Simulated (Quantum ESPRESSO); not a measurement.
## Energy of Sb along an even scaling of the cell

System: Sb (Pm-3m, 1 atom in the cell).
Method: Kohn-Sham DFT of a periodic cell, PBE, SSSP 1.3 efficiency PBE, no spin polarisation (Quantum ESPRESSO 7.5).

The 7 runs differ only in the geometry, by an even scaling of the cell at fixed fractional positions. The structure derives from an entry of the Crystallography Open Database.

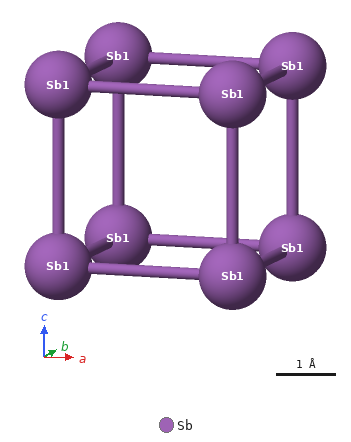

Figure 1. The structure of run 4 (ball-and-stick view of the cell of the calculation, seen slightly off an axis; atoms are numbered from 1 in the order of the input).

**Input file of run 4**
```
&CONTROL
  calculation = 'scf'
  prefix = 'pwscf'
  outdir = './tmp'
  pseudo_dir = './pseudo'
  tprnfor = .true.
  tstress = .true.
  disk_io = 'low'
/
&SYSTEM
  ibrav = 0
  nat = 1
  ntyp = 1
  ecutwfc = 55
  ecutrho = 440
  nbnd = 13
  occupations = 'smearing'
  smearing = 'fd'
  degauss = 0.00367493
/
&ELECTRONS
  conv_thr = 2d-10
  electron_maxstep = 120
  mixing_beta = 0.5
/
ATOMIC_SPECIES
Sb   121.7600 sb_pbe_v1.4.uspp.F.UPF
CELL_PARAMETERS angstrom
   3.1600000000    0.0000000000    0.0000000000
   0.0000000000    3.1600000000    0.0000000000
   0.0000000000    0.0000000000    3.1600000000
ATOMIC_POSITIONS crystal
Sb     0.0000000000    0.0000000000    0.0000000000
K_POINTS automatic
8 8 8 0 0 0
```

**File pp_density.in of run 4**
```
&INPUTPP
  prefix = 'pwscf'
  outdir = './tmp'
  filplot = 'density.dat'
  plot_num = 0
/
&PLOT
  nfile = 1
  filepp(1) = 'density.dat'
  iflag = 3
  output_format = 6
  fileout = 'density.cube'
/
```

**File pp_potential.in of run 4**
```
&INPUTPP
  prefix = 'pwscf'
  outdir = './tmp'
  filplot = 'potential.dat'
  plot_num = 11
/
&PLOT
  nfile = 1
  filepp(1) = 'potential.dat'
  iflag = 3
  output_format = 6
  fileout = 'potential.cube'
/
```

Command:
```bash
OMP_NUM_THREADS=1 pw.x -in pw.in > pw.out
OMP_NUM_THREADS=1 pp.x -in pp_density.in > pp_density.out
OMP_NUM_THREADS=1 pp.x -in pp_potential.in > pp_potential.out
```

Run 2 has the same physical settings and fractional positions; its lattice vectors (Å) are:
```
   3.117292    0.000000    0.000000
   0.000000    3.117292    0.000000
   0.000000    0.000000    3.117292
```

**Results, with one run withheld**

```tsv
run	volume per atom (Å³)	free energy per atom, from the lowest run given (meV)	pressure (GPa)
1	29.661	0.00	1.13
2	30.292	?	?
3	30.923	0.65	−1.24
4	31.554	7.43	−2.22
5	32.186	17.86	−3.09
6	32.817	31.54	−3.87
7	33.448	48.07	−4.55
```

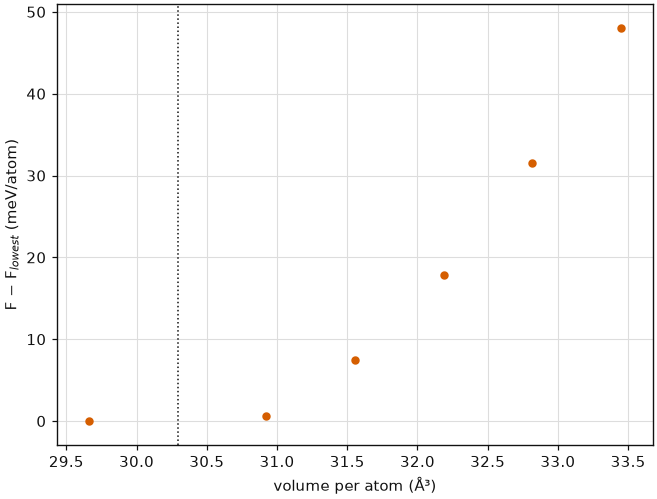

Figure 2. Free energy per atom of the runs given; the dotted line marks run 2.

Fit the runs given and predict run 2.

A cubic polynomial in V^(−2/3) (the Birch–Murnaghan form), fitted to the 6 runs given, misses them by at most 0.01 meV per atom. With x = V^(−2/3) − 0.09979 Å⁻², it reads F = 9.8704 − 7278.3 x + 1.1e+06 x² + 4.3084e+06 x³ (meV per atom). At run 2 it gives −2.00 meV per atom, and the run itself gives −2.00. The slope of the fit gives a pressure −dF/dV of −0.11 GPa there, and the run prints −0.13 GPa. The fit has its minimum at 30.235 Å³ per atom, where V d²F/dV² gives 57.1 GPa: the bulk modulus at this level, since symmetry fixes the shape and the positions.

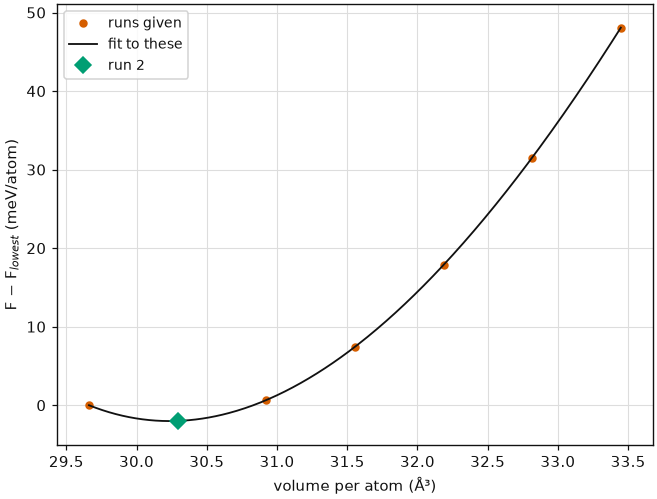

Figure 3. The fit and the withheld run.

**Some lines of the output (run 2)**
```
[...]
     unit-cell volume          =     204.4227 (a.u.)^3
     number of k points=    35  Fermi-Dirac smearing, width (Ry)=  0.0037
     total energy              =    -184.73836088 Ry
     total energy              =    -184.94680954 Ry
     total energy              =    -184.94757592 Ry
     total energy              =    -184.94766743 Ry
     total energy              =    -184.94767250 Ry
     total energy              =    -184.94767280 Ry
     total energy              =    -184.94767281 Ry
     the Fermi energy is     9.8326 ev
!    total energy              =    -184.94767282 Ry
     The total energy is F=E-TS. E is the sum of the following terms:
     Computing stress (Cartesian axis) and pressure
          total   stress  (Ry/bohr**3)                   (kbar)     P=       -1.26
```

Time and hardware: 7 timed runs behind this (PBE single point) took 12 to 17 s of wall time each (median 13 s), on one thread of AMD EPYC 7R43 (Zen 3). The hosts were shared, so the times are rough.
